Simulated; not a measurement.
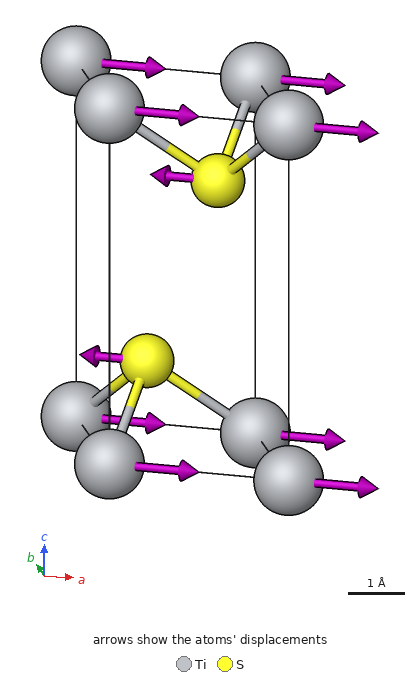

One vibrational mode of solid TiS₂ at the zone centre. Displacements are drawn as purple arrows; their common scale and sign are arbitrary. A ball-and-stick model of the cell of the calculation, seen slightly off an axis.

Method: DFT PBE, scalar-relativistic, plane waves, PAW. Settings: plane-wave cutoff 420 eV; k-point mesh 18 × 18 × 8; occupations fermi dirac; smearing width 0.15 eV; no spin polarisation.

The frequencies depend somewhat on the k-mesh and the smearing.

Describe the mode and give its frequency.

Answer. This is the E_u mode (doubly degenerate; one member of the set is drawn) at 141 cm⁻¹, the lowest optical level, infrared-active by symmetry. The Ti sublattice moves against the S sublattice, along a; the kinetic energy is shared as Ti 57 %, S 43 %. In this calculation the crystal has no gap, so free carriers would screen its infrared response.

Limits of the set-up: without a dispersion correction the spacing of layers or molecules that only dispersion holds together is unreliable.

The PBE phonon run behind this took 36 min of wall time on one thread of Intel Xeon 6975P-C (Granite Rapids), with a peak memory of 2.5 GiB. Launch command: `dft run input.yaml --threads 1 --pin off --max-ram 2560MiB --backend cpu --events-out ev --progress --plain --runs-dir out`. The host was shared, and the program was a development build.
